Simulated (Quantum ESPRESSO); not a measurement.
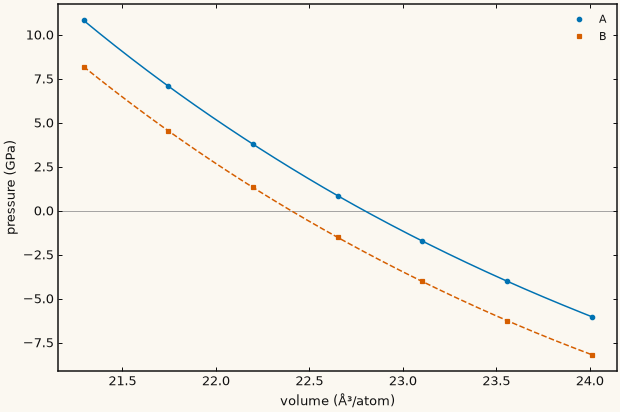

The plot gives the computed pressure against volume, with one curve for each functional, for TePt (space group R-3m). The labels are replaced by letters. In alphabetical order the cases are: LDA; PBEsol.

Method: plane-wave DFT, no spin polarisation; energies at scaled volumes of the given cell, shape and fractions fixed, counted from the fit's minimum, third-order Birch-Murnaghan fit (Quantum ESPRESSO 7.5). All runs: no spin polarisation.

k mesh 8×8×8; occupations Fermi–Dirac; smearing width 0.05 eV; wave cutoff 612.3 eV; density cutoff 4898 eV.

> Which letter stands for which functional?

A: PBEsol; B: LDA.

Limits of the calculation: spin-orbit coupling left out, heavy elements; the atomic fractions, and in a volume scan the shape, are frozen while scaling, which makes layered, chain and framework solids too stiff.

Run times: 16 timed runs behind this (inputs of 4 atoms) needed 2.5 to 20 min of wall time each (median 2.7 min), on 2 MPI ranks of Arm Neoverse V1. The hosts were shared, so the times are rough.
